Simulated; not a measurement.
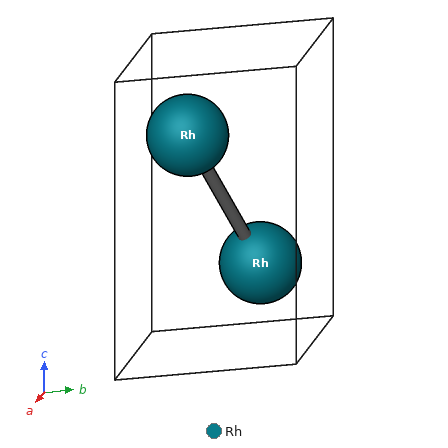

System: Rh, space group P6_3/mmc (No. 194). The picture shows the cell.

Structure:
```xyz
2
Lattice="2.7036 0.0000 0.0000 -1.3518 2.3414 0.0000 0.0000 0.0000 4.3486" Properties=species:S:1:pos:R:3 pbc="T T T"
Rh    1.3518    0.7805    3.2615
Rh    0.0000    1.5609    1.0872
```

Displacement pattern for amplitude 1 (x, y, z for each atom, in the order of the cell):
| atom | x | y | z |
| --- | --- | --- | --- |
| Rh1 | 0.00 | 0.00 | −1.00 |
| Rh2 | 0.00 | 0.00 | 1.00 |

Calculation: a normal mode of the cell frozen into a crystal at growing amplitude, by plane-wave density functional theory with PAW datasets, free energies less that of the undisturbed cell; scalar-relativistic. Level: r2SCAN, no spin polarisation.

```csv
setting,value
wave cutoff,500 eV
k mesh,24×24×14
occupations,Gaussian
smearing width,0.15 eV
k shift,"(0, 0, 0) (mesh steps)"
start,relaxed
```

The points at mode amplitude −0.09, −0.03, 0.06 and 0.12 follow from computed ones by symmetry.

Describe the result: the energy change and force along the mode against mode amplitude. The mode amplitude takes the values −0.120, −0.090, −0.060, −0.030, 0.000, 0.015, 0.030, 0.045, 0.060, 0.075, 0.090, 0.105, 0.120 Å.

The energy rises on both sides of the starting structure, which is therefore the lowest of these points. The energy change is 328.2 meV/cell at mode amplitude −0.120 Å and 328.2 meV/cell at 0.120 Å; the lowest computed point is at mode amplitude 0.000 Å (0.0 meV/cell), and no other minimum shows. The force along the mode falls from 5.6 eV/Å at mode amplitude −0.120 Å to −5.6 eV/Å at 0.120 Å, and changes sign near 0.000 Å. The harmonic force constant k (E = k x²/2 near the start) is 45 eV/Å².

| mode amplitude, largest move (Å) | energy change (meV/cell) | force along the mode (eV/Å) |
| --- | --- | --- |
| −0.120 | 328.2 | 5.6 |
| −0.090 | 183.4 | 4.1 |
| −0.060 | 81.2 | 2.7 |
| −0.030 | 20.3 | 1.4 |
| 0.000 | 0.0 | 0.0 |
| 0.015 | 5.1 | −0.7 |
| 0.030 | 20.3 | −1.4 |
| 0.045 | 45.7 | −2.0 |
| 0.060 | 81.2 | −2.7 |
| 0.075 | 127.1 | −3.4 |
| 0.090 | 183.4 | −4.1 |
| 0.105 | 250.3 | −4.8 |
| 0.120 | 328.2 | −5.6 |

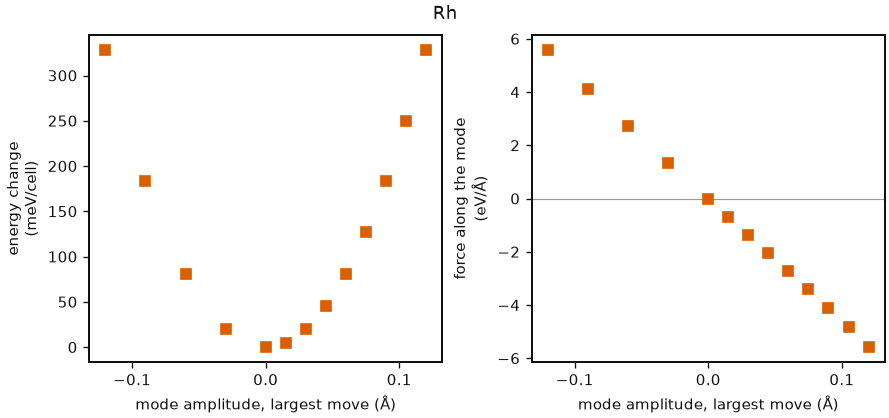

Cost: 9 of the runs behind this (r2SCAN single point; inputs of 2 atoms) took 10 to 30 s of wall time each (median 11 s), on 1 to 2 threads of Intel Xeon 6975P-C (Granite Rapids) or Intel Xeon Platinum 8259CL (Skylake/Cascade Lake). Launch command of the longest: `dft run input.yaml --threads 1 --pin off --max-ram 2560MiB --backend cpu --events-out ev --progress --plain --runs-dir out`. The hosts were shared, and the program was a development build.
